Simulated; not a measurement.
## Single-point calculation, with input and output: Si

System: Si (Fd-3m, 32 atoms in the cell).
Method: DFT PBE, scalar-relativistic, plane waves, PAW, no spin polarisation.

The structure derives from a Materials Project entry. It belongs to a series of runs on one base structure; here: the perfect crystal in a cell of 32 atoms.

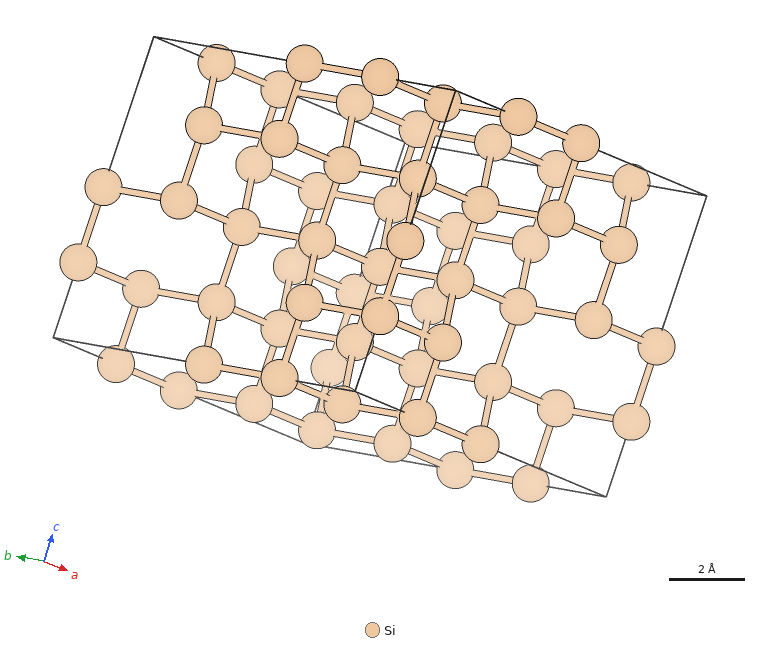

Fig. 1: The structure as given in the input (ball-and-stick view of the cell of the calculation, seen at an oblique angle). Near neighbours in the crystal (not all of them lie inside the picture): Si has 4 Si at 2.37 Å.

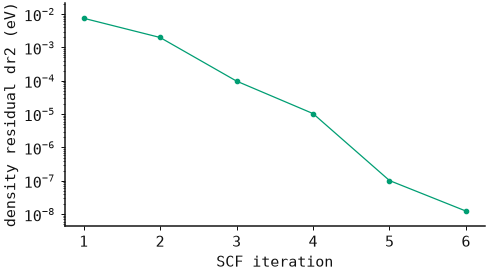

Fig. 2: Convergence of the self-consistent field: density residual dr2 against the SCF iteration. The residual falls at every step.

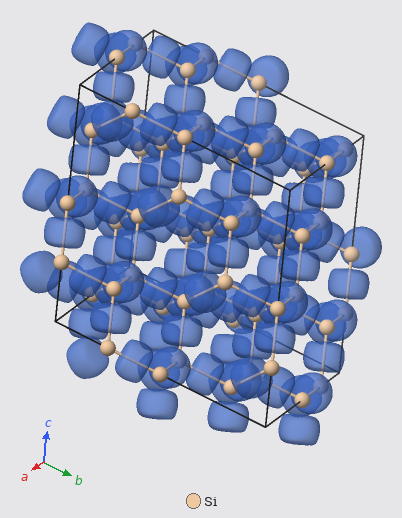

Fig. 3: Isosurface of the ELF at 0.7 (blue), seen slightly off an axis. Core shells and regions of very low density are left out. Sticks mark near contacts. The outline is the calculation cell. Along the contacts the grid gives the following. Si–Si (2.37 Å): the ELF peaks at about 0.95 between the atoms (a shared electron pair). The plotted fields are those of the smooth pseudo-waves, so they aren't physical inside the PAW spheres.

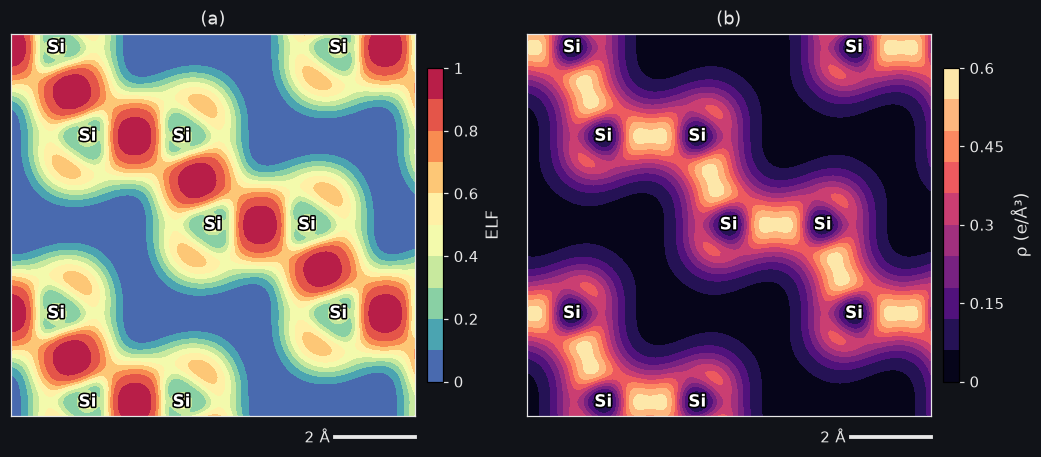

Fig. 4: (a) electron localisation function; (b) valence electron density on the (100) plane of the calculation cell. Atoms in the plane: Si. Si–Si (2.37 Å): the density is about 0.56 e/Å³ at the midpoint, a local maximum along the line; the ELF peaks at about 0.95 between the atoms, as expected for localised, shared-pair bonding. Away from the nuclei the density in this plane falls to 0.02 e/Å³ at its lowest.

The input that produced these results follows, with the program's output.

Input file
```yaml
crystal:
  lattice:
    - [5.4700937543, 5.4700937543, -5.4700937543]
    - [-5.4700937543, 5.4700937543, 5.4700937543]
    - [5.4700937543, -5.4700937543, 5.4700937543]
  atoms:
    - { symbol: Si, position: [0.5, 0.75, 1.0] }
    - { symbol: Si, position: [0.25, 0.75, 0.25] }
    - { symbol: Si, position: [0.0, 0.75, 0.5] }
    - { symbol: Si, position: [0.5, 1.0, 0.75] }
    - { symbol: Si, position: [0.75, 0.75, 0.75] }
    - { symbol: Si, position: [0.25, 1.0, 1.0] }
    - { symbol: Si, position: [0.0, 0.0, 0.25] }
    - { symbol: Si, position: [0.5, 0.25, 0.5] }
    - { symbol: Si, position: [0.75, 0.0, 0.5] }
    - { symbol: Si, position: [0.25, 0.25, 0.75] }
    - { symbol: Si, position: [0.0, 0.25, 0.0] }
    - { symbol: Si, position: [0.5, 0.5, 0.25] }
    - { symbol: Si, position: [0.75, 0.25, 0.25] }
    - { symbol: Si, position: [0.25, 0.5, 0.5] }
    - { symbol: Si, position: [0.0, 0.5, 0.75] }
    - { symbol: Si, position: [0.75, 0.5, 0.0] }
    - { symbol: Si, position: [0.25, 0.5, 0.75] }
    - { symbol: Si, position: [0.0, 0.5, 0.0] }
    - { symbol: Si, position: [0.75, 0.5, 0.25] }
    - { symbol: Si, position: [0.25, 0.75, 0.5] }
    - { symbol: Si, position: [0.5, 0.5, 0.5] }
    - { symbol: Si, position: [0.0, 0.75, 0.75] }
    - { symbol: Si, position: [0.75, 0.75, 0.0] }
    - { symbol: Si, position: [0.25, 0.0, 0.25] }
    - { symbol: Si, position: [0.5, 0.75, 0.25] }
    - { symbol: Si, position: [0.0, 0.0, 0.5] }
    - { symbol: Si, position: [0.75, 0.0, 0.75] }
    - { symbol: Si, position: [0.25, 0.25, 0.0] }
    - { symbol: Si, position: [0.5, 0.0, 0.0] }
    - { symbol: Si, position: [0.0, 0.25, 0.25] }
    - { symbol: Si, position: [0.75, 0.25, 0.5] }
    - { symbol: Si, position: [0.5, 0.25, 0.75] }
basis:
  ecutwfc: 420
  xc_grid: 2
kpoints:
  mp_grid: { grid: [3, 3, 3], shift: [0.0, 0.0, 0.0] }
hamiltonian:
  xc: pbe
scf:
  occupations: { method: gaussian, width: 0.01 }
output:
  forces: true
  stress: true
  eigenvalues: true
  write_density: true
  write_potential: true
  elf: true
  volumetric_format: npy
```

Command:
```bash
dft run input.yaml --threads 4 --pin off --max-ram 8192MiB --backend cpu --events-out ev --progress --plain --runs-dir out
```

Output
```
Engine: dft, x86_64-unknown-linux-gnu
Pseudopotentials: kind: paw
Pseudopotential: Si, paw, valence charge 4, recommended cutoff 420 eV (normal), Si.paw
Functional definition: PBE
  parameter kappa = 0.804
  parameter beta = 0.06672455060314922
  exchange = pbe_x(kappa = kappa, mu = beta*pi^2/3)
  correlation = pbe_c(beta = beta)
Crystal: 32 atoms, lattice volume = 654.703 Å³
Basis set: ecut = 420 eV, 12839 PW (Γ), exchange–correlation on 128×128×128 points (8 copies of the dense FFT grid, shifted against one another)
Bands: 96, of which v1, the nominal top of the filled ones, is band 64 counted from 1 (63 counted from 0)
Symmetry: 768 space group operations
Space group: Fd-3m (ITA 227), of the structure as read, at distance tolerance 8.7e-5 Å
k-points: 4 of 27
Non-local potential: Si, projectors of the file, l = 0: 2, l = 1: 2, l = 2: 2
PAW form: soft (Blöchl's): semilocal exchange-correlation on the pseudo side does not see the compensation charge
PAW one-centre angular grid: Si, 110 points (default); XC on 64 Gauss nodes
Initial density: superposition of atomic densities (neutral atoms: chi_scale 0, normalization atom), corrected by the library's trained network
Initial wavefunctions: pseudopotential atomic-orbital guess
Functional: x = pbe(κ = 0.804, μ = 0.2195149727645171), c = pbe(β = 0.06672455060314922)
SCF iter   1: F=—  HF=-20345.916494 eV  |F-HF|=—  |Δ(HF+E_count)|=         —  Δρ=1.30e-3  dr2=7.51e-3  ethr=1.77e-3  ⟨swp⟩=6.2  Hψ=1771  notcnv=0  defer=20
preconditioner: auto → Resta (q_TF=auto, 2.079 Å⁻¹)  ε∞=5.4  [insulator: Δε(μ)=0.749 eV  Ē_g=7.794 eV  σ=0.010 eV  W_gap=1.00  n_scr=86 (ndim 8)  ℏωp=16.4 eV  f_vac=0.000  D(μ)=0.00/eV (n_scr^D=0)  ε∞_Penn≈5.4]
SCF iter   2: F=—  HF=-20345.920231 eV  |F-HF|=—  |Δ(HF+E_count)|=   3.74e-3  Δρ=6.71e-4  dr2=1.99e-3  ethr=5.87e-6  ⟨swp⟩=2.5  Hψ=635  notcnv=0  defer=103
SCF iter   3: F=—  HF=-20345.921018 eV  |F-HF|=—  |Δ(HF+E_count)|=   7.87e-4  Δρ=1.15e-4  dr2=9.79e-5  ethr=1.55e-6  ⟨swp⟩=3.0  Hψ=551  notcnv=0  defer=103
SCF iter   4: F=—  HF=-20345.920698 eV  |F-HF|=—  |Δ(HF+E_count)|=   3.20e-4  Δρ=2.88e-5  dr2=1.04e-5  ethr=7.65e-8  ⟨swp⟩=2.0  Hψ=530  notcnv=0  defer=103
SCF iter   5: F=—  HF=-20345.920704 eV  |F-HF|=—  |Δ(HF+E_count)|=   5.29e-6  Δρ=5.27e-6  dr2=1.02e-7  ethr=8.09e-9  ⟨swp⟩=2.0  Hψ=530  notcnv=0  defer=103
SCF iter   6: F=-20345.920704 eV  HF=-20345.920704 eV  |F-HF|=2.67e-9  |Δ(HF+E_count)|=   1.48e-7  Δρ=1.50e-6  dr2=1.24e-8  ethr=7.81e-11  ⟨swp⟩=15.0  Hψ=2797  notcnv=0
SCF 1 converged in 6 iterations: F = -20345.920704 eV  dr2 = 1.24e-8
  greatest PAW one-centre occupation: 0.633 electrons in one spin orbital (limit 2), on the Si atom at site 31 (counted from 0), in its partial waves of l = 0
SCF converged after 6 iterations
Free energy (F): -20345.920704 eV
Harris-Foulkes:  -20345.920704 eV  (|F-HF|=2.67e-9)
Internal energy: -20345.920704 eV  (E = F + TS)
E sigma→0 (E₀):  -20345.920704 eV
Fermi energy:    6.379028 eV
--- Per-component energies (eV) ---
  E_band       = 128.265041
  E_kinetic    = 1282.189422
  E_local      = -898.322178  (includes V_loc(G=0)·N_el)
  E_nonlocal   = 827.999054
  E_hartree    = 242.803790
  E_xc         = -1761.951969
  E_vxc        = -1490.446633  (∫ρ·V_xc dr)
  E_paw        = -16408.462963  (= ΣΔE_a)
  E_vpaw       = -78.759960  (= ΣTr[D̂ρ^β])
  E_aug_tail   = 0.000205  (compensation charges beyond the density's cutoff)
  E_ewald      = -3630.176065
  E_smearing   = -0.000000  (= −TS)
  E_closure    = -0.000000  (closes the sum)
  Σ components = -20345.920704   (vs F -20345.920704, Δ=0.00e0)
--- Forces (eV/Å), atoms counted from 1 ---
  atom   1  Si    -0.00000000     0.00000000    -0.00000000
  atom   2  Si    -0.00000000    -0.00000000    -0.00000000
  atom   3  Si     0.00000000     0.00000000    -0.00000000
  atom   4  Si    -0.00000000     0.00000000    -0.00000000
  atom   5  Si     0.00000000     0.00000000    -0.00000000
  atom   6  Si    -0.00000000    -0.00000000    -0.00000000
  atom   7  Si     0.00000000     0.00000000    -0.00000000
  atom   8  Si    -0.00000000     0.00000000    -0.00000000
  atom   9  Si    -0.00000000    -0.00000000    -0.00000000
  atom  10  Si     0.00000000     0.00000000    -0.00000000
  atom  11  Si     0.00000000     0.00000000    -0.00000000
  atom  12  Si    -0.00000000    -0.00000000    -0.00000000
  atom  13  Si    -0.00000000     0.00000000    -0.00000000
  atom  14  Si     0.00000000    -0.00000000    -0.00000000
  atom  15  Si     0.00000000     0.00000000    -0.00000000
  atom  16  Si    -0.00000000     0.00000000    -0.00000000
  atom  17  Si    -0.00000000    -0.00000000     0.00000000
  atom  18  Si     0.00000000    -0.00000000     0.00000000
  atom  19  Si    -0.00000000    -0.00000000     0.00000000
  atom  20  Si     0.00000000    -0.00000000     0.00000000
  atom  21  Si    -0.00000000     0.00000000     0.00000000
  atom  22  Si    -0.00000000     0.00000000     0.00000000
  atom  23  Si    -0.00000000    -0.00000000     0.00000000
  atom  24  Si     0.00000000    -0.00000000     0.00000000
  atom  25  Si    -0.00000000     0.00000000     0.00000000
  atom  26  Si     0.00000000     0.00000000     0.00000000
  atom  27  Si     0.00000000     0.00000000    -0.00000000
  atom  28  Si     0.00000000     0.00000000     0.00000000
  atom  29  Si    -0.00000000     0.00000000     0.00000000
  atom  30  Si     0.00000000    -0.00000000     0.00000000
  atom  31  Si    -0.00000000    -0.00000000     0.00000000
  atom  32  Si    -0.00000000     0.00000000     0.00000000
  max |Σ_I F_I| component: 3.56e-17 eV/Å
--- Stress (GPa, compression-positive) ---
        0.004362       0.000000      -0.000000
        0.000000       0.004362       0.000000
       -0.000000       0.000000       0.004362
  P = ⅓ Tr σ = 0.0044 GPa (0.044 kbar)
--- Band table (eV) ---
  k-point 0: bands = ["-5.8100", "-3.8073", "-3.8073", "-3.8073", "-3.8073", "-3.8073", "-3.8073", "-3.8073", "-3.8073", "-3.8073", "-3.8073", "-3.8073", "-3.8073", "-1.7440", "-1.7440", "-1.7440", "-1.7440", "-1.7440", "-1.7440", "0.5624", "0.5624", "0.5624", "0.5624", "0.5624", "0.5624", "0.5624", "0.5624", "0.5624", "0.5624", "0.5624", "0.5624", "2.3353", "2.3353", "2.3353", "2.3353", "2.3353", "2.3353", "2.3353", "2.3353", "2.3353", "2.3353", "2.3353", "2.3353", "3.2092", "3.2092", "3.2092", "3.2092", "3.2092", "3.2092", "4.7005", "4.7005", "4.7005", "4.7005", "4.7005", "4.7005", "4.7005", "4.7005", "4.7005", "4.7005", "4.7005", "4.7005", "6.0035", "6.0035", "6.0035", "6.7546", "6.7546", "6.7546", "6.7546", "6.7546", "6.7546", "8.4375", "8.4375", "8.4375", "8.4375", "8.4375", "8.4375", "8.4375", "8.4375", "8.4375", "8.4375", "8.4375", "8.4375", "8.5555", "8.5555", "8.5555", "9.1199", "10.7456", "10.7456", "10.7456", "10.7456", "10.7456", "10.7456", "10.7456", "10.7456", "10.7456", "10.7456"]
  k-point 1: bands = ["-5.5725", "-4.8786", "-4.2291", "-4.2291", "-4.2291", "-4.2291", "-3.5658", "-3.5658", "-3.1566", "-3.1566", "-3.1566", "-3.1566", "-2.8565", "-2.8565", "-2.6158", "-1.8884", "-1.4848", "-0.7114", "-0.4709", "-0.4709", "-0.4709", "-0.4709", "-0.4518", "-0.4518", "0.3936", "0.3936", "0.7864", "0.7864", "0.7864", "0.7864", "1.6948", "2.2482", "2.3044", "2.4847", "2.4847", "2.4847", "2.4847", "2.5142", "2.5142", "2.9482", "2.9482", "3.1416", "3.1416", "3.3983", "3.6108", "3.6108", "3.6108", "3.6108", "3.6465", "3.7603", "3.7603", "3.9342", "4.0739", "4.0739", "4.0739", "4.0739", "4.4125", "4.7182", "4.7182", "4.7182", "4.7182", "5.1623", "5.4461", "5.8858", "6.9723", "7.2482", "7.2482", "7.5896", "7.7635", "7.7635", "8.5508", "8.6124", "8.6124", "8.6124", "8.6124", "8.6238", "8.6238", "8.6238", "8.6238", "8.8011", "8.8455", "8.8455", "8.8599", "8.9474", "8.9746", "9.3681", "9.3681", "9.3681", "9.3681", "9.5350", "9.7215", "9.7215", "9.7253", "9.7253", "9.7253", "9.7253"]
  k-point 2: bands = ["-5.1071", "-5.1071", "-5.1071", "-4.4609", "-3.7566", "-3.7566", "-3.7566", "-3.3736", "-3.3736", "-3.3736", "-2.6785", "-2.6785", "-2.6785", "-2.6785", "-2.6785", "-2.6785", "-0.6777", "-0.6777", "-0.6777", "-0.6777", "-0.6777", "-0.6777", "-0.5204", "-0.5204", "-0.5204", "0.5818", "0.5818", "0.5818", "0.7336", "2.1430", "2.1430", "2.1430", "2.1430", "2.1430", "2.1430", "2.6009", "2.6009", "2.6009", "3.0780", "3.0780", "3.0780", "3.2715", "3.2715", "3.2715", "3.4408", "3.4408", "3.4408", "3.4408", "3.4408", "3.4408", "3.8064", "3.8064", "3.8064", "4.2623", "4.2623", "4.2623", "4.9205", "4.9205", "4.9205", "5.0202", "5.0202", "5.0868", "5.0868", "5.0868", "7.4554", "7.4554", "7.4554", "7.6886", "7.8977", "7.8977", "7.8977", "7.8977", "7.8977", "7.8977", "8.0402", "8.0402", "8.0402", "8.4027", "8.4027", "8.4027", "9.1642", "9.1642", "9.1642", "9.2518", "9.2518", "9.2518", "9.5037", "9.5037", "10.0340", "10.0340", "10.0340", "10.0598", "10.0598", "10.0598", "10.2894", "10.2894"]
  k-point 3: bands = ["-5.3348", "-4.6399", "-4.6399", "-4.6399", "-4.6399", "-3.9413", "-3.6124", "-3.6124", "-3.6124", "-3.6124", "-2.3670", "-2.3670", "-2.3670", "-2.3670", "-1.6311", "-1.6311", "-1.6311", "-1.6311", "-0.8644", "-0.8644", "-0.8644", "-0.8644", "-0.5933", "-0.5933", "-0.5933", "-0.5933", "1.0106", "1.8942", "1.8942", "1.8942", "1.8942", "2.0931", "2.0931", "2.0931", "2.0931", "2.4446", "2.4446", "2.4446", "2.4446", "2.9973", "2.9973", "2.9973", "2.9973", "3.6363", "3.6363", "3.7261", "3.7261", "3.7261", "3.7261", "3.9463", "4.1549", "4.1549", "4.1549", "4.1549", "4.4083", "4.4083", "4.4083", "4.4083", "4.7915", "4.7915", "4.7915", "4.7915", "4.8383", "4.8383", "6.7602", "7.7144", "7.7986", "7.7986", "7.7986", "7.7986", "8.0065", "8.0065", "8.0065", "8.0065", "8.0242", "8.7530", "8.7530", "8.7530", "8.7530", "9.3211", "9.3211", "9.3211", "9.3211", "9.3884", "9.3884", "9.3884", "9.3884", "9.5143", "9.5143", "9.5143", "9.5143", "9.5872", "9.5872", "9.5872", "9.5872", "10.2060"]
```

Key numbers

- outcome: converged
- space group (tolerance 0.01 Å): Fd-3m (227)
- electrons treated: 128
- free energy: −20345.9207 eV
- Fermi energy: 6.379 eV
- gap on the k-point mesh: 0.75 eV
- pressure: 0.00 GPa
- largest force (length of the vector): under 0.001 eV/Å
- hardware: 4 threads of Intel Xeon @ 2.10GHz (Emerald Rapids), 189 GiB of memory available, shared host
- wall time: 39 s (CPU time 53 s)
- peak memory: 1.8 GiB
